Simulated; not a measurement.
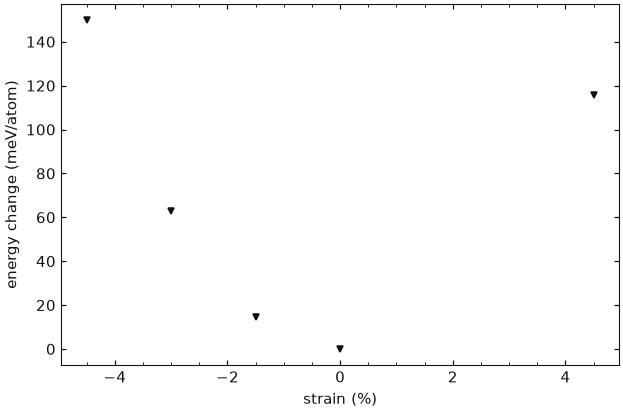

Plotted: energy change against strain for TiNi, space group Pm-3m (No. 221).

Cell as given: a = 2.971 Å, b = 2.971 Å, c = 2.971 Å, α = 90.00°, β = 90.00°, γ = 90.00°; 2 atoms.

How it was computed, with an electronic-structure code: energy, stress and cell of a relaxed crystal along a series of strains, atoms and what the cell freedom names relaxed within the symmetry; plane waves with PAW datasets, Γ-centred k mesh; energies extrapolated to zero smearing. Level: PBEsol, no spin polarisation.

```csv
setting,value
wave cutoff,420 eV
k mesh,18×18×18
occupations,Gaussian
smearing width,0.1 eV
strain kind,isotropic
cell freedom,"cell held, all vectors scaled"
```

The points at strain 1.5 % and 3.0 % are left out of the plot. What values does the calculation give there?

| strain (%) | energy change (meV/atom) |
| --- | --- |
| 1.5 | 15 |
| 3.0 | 54 |

Note: given cell holds a small stress on this mesh; no spin polarisation, a magnetic state may lie lower.

Run times: 7 timed runs behind this (PBEsol single point; inputs of 2 atoms) took 2.6 to 4.3 s of wall time each (median 3.2 s), on one thread of Arm Neoverse V2 or Intel Xeon 6975P-C (Granite Rapids). The hosts were shared, and the program was a development build.
